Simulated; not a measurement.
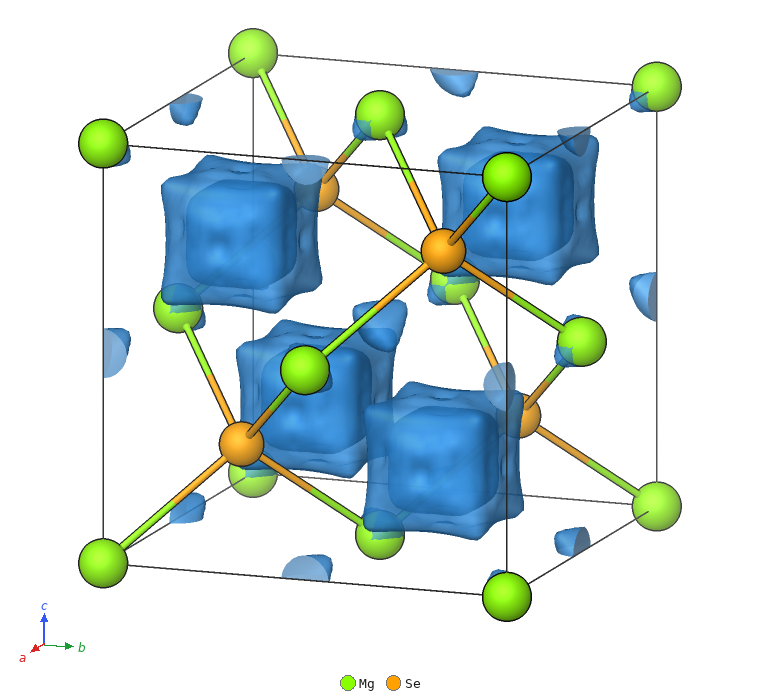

Bond-valence mismatch map for Mg2+ in MgSe (F-43m): the blue surface encloses the points where |V − 2| < 0.25 v.u. (1×1×1 cells, view slightly off an axis). Pale faces close the region where the drawn box cuts it.

At each point the valence sum V of a Mg2+ ion is computed from the anions within 5 Å (s = exp((R0 − d)/b), R0 fitted to published crystal structures with b = 0.37 Å; R0: Mg2+–Se 2.317 Å). The other Mg2+ ions are ignored. This is an empirical screen for pathways, not an energy calculation.

Source of the atomic positions: the input geometry of an electronic-structure calculation (not necessarily at equilibrium).

```yaml
crystal:
  lattice:
    - [5.93786, 0.00000, 0.00000]
    - [0.00000, 5.93786, 0.00000]
    - [0.00000, 0.00000, 5.93786]
  atoms:
    - { symbol: Mg, position: [0.00000, 0.00000, 0.00000] }
    - { symbol: Se, position: [0.25000, 0.25000, 0.75000] }
    - { symbol: Mg, position: [0.00000, 0.50000, 0.50000] }
    - { symbol: Se, position: [0.25000, 0.75000, 0.25000] }
    - { symbol: Mg, position: [0.50000, 0.00000, 0.50000] }
    - { symbol: Se, position: [0.75000, 0.25000, 0.25000] }
    - { symbol: Mg, position: [0.50000, 0.50000, 0.00000] }
    - { symbol: Se, position: [0.75000, 0.75000, 0.75000] }
```

**How are the low-mismatch regions connected (counting the regions that come within 0.6 Å of a Mg site)?**

No path at this level: the regions are isolated pockets that do not connect across cells.

**At which mismatch do paths open?**

From a mismatch of about 0.30 v.u. the regions form a three-dimensional network. These are grid estimates, good to about 0.1 v.u.

**What is the valence sum at the Mg sites themselves?**

2.02 v.u., against the formal 2.

Time and hardware: the LDA single point behind this (16 atoms in its input) took 9.7 s of wall time on 4 threads (processor not recorded). Command: `dft run input.yaml --threads 4 --pin off --max-ram 5120MiB --backend cpu --events-out ev --progress --plain --runs-dir out`. The program was a development build.
